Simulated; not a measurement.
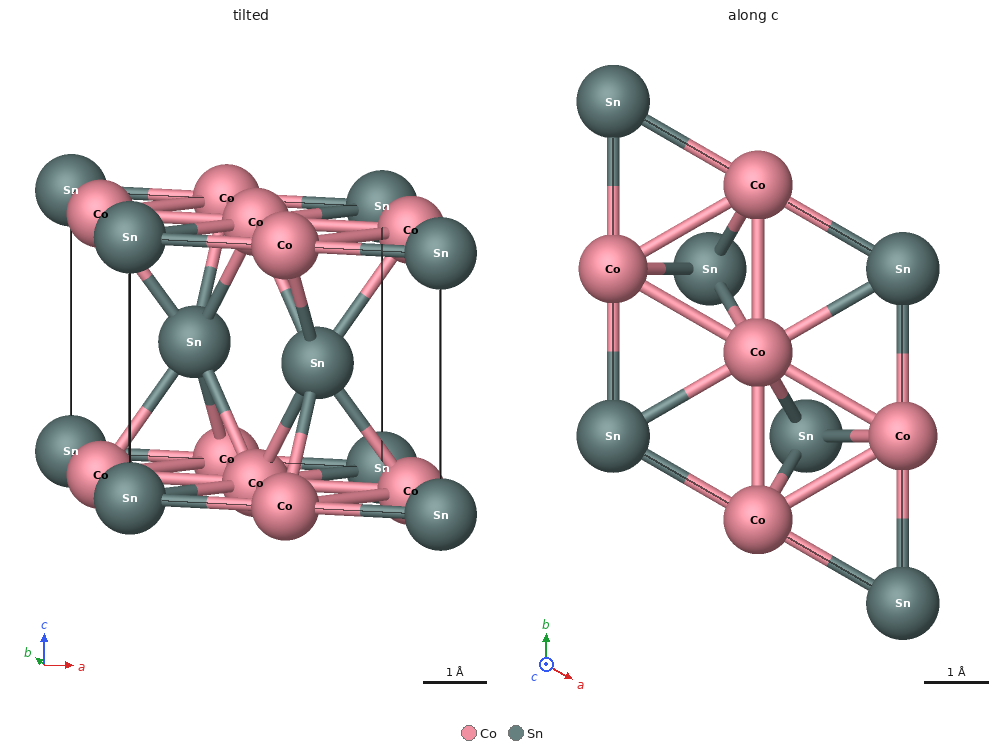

Ball-and-stick drawing of the structure, looking slightly off an axis and along the c axis. The frame is the conventional unit cell; atoms at its boundary are shown with their periodic copies. Cell: a = 5.30 Å, b = 5.30 Å, c = 4.23 Å, α = 90.00°, β = 90.00°, γ = 120.00°.

The structure comes from a structure listed in the Materials Project. Earlier steps of the study may have refined or changed the cell and positions. It was run through an electronic-structure code as a DFT input.

What is this?

Answer. Formula: CoSn. It is primitive hexagonal, space group P6/mmm (No. 191). Atoms per cell: 6 (3 Co, 3 Sn). Every Co atom has six Sn and four Co (about 2.6 Å to Sn, 2.6 Å to Co) as neighbours. The coordination shell of Sn holds six Co at about 2.6 Å. Some metal-metal contacts may not be counted. The bonds build a three-dimensional framework.

Level of theory and settings: DFT PBE, scalar-relativistic, plane waves, PAW, a cutoff energy of 420 eV, k-points on a 12×12×10 grid, Gaussian smearing of 0.1 eV, no spin polarisation (a spin-restricted run, not always the ground state).

Does it come out as a metal, or with a gap?

Answer. No gap: in this calculation bands cross the Fermi level.

State the Bader charges by element.

Answer. Co -0.32 e; Sn +0.28 to +0.39 e.

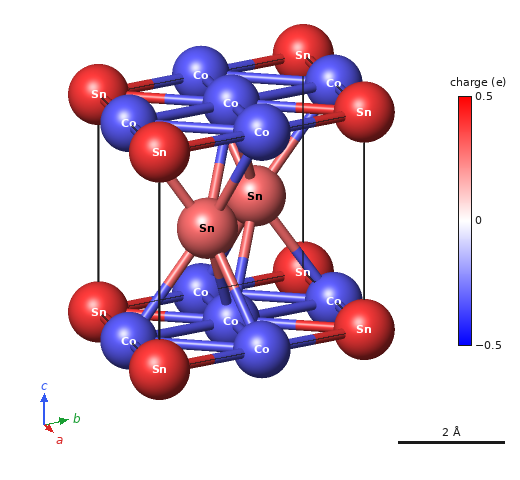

The atoms coloured by those charges. The run's cell of 6 atoms is drawn.

Is this the optimised geometry for these settings?

Answer. Yes. All forces vanish to within 0.01 eV/Å. The pressure is 0.0 GPa, close to zero.

The PBE single point behind this (6 atoms in its input) took 6.1 min of wall time on one thread of Intel Xeon at 2.5 GHz (Skylake/Cascade Lake), with a peak memory of 1 GiB. Command: `dft run input.yaml --threads 1 --pin off --max-ram 2560MiB --backend cpu --events-out ev --progress --plain --runs-dir out`. The host was shared, and the program was a development build.
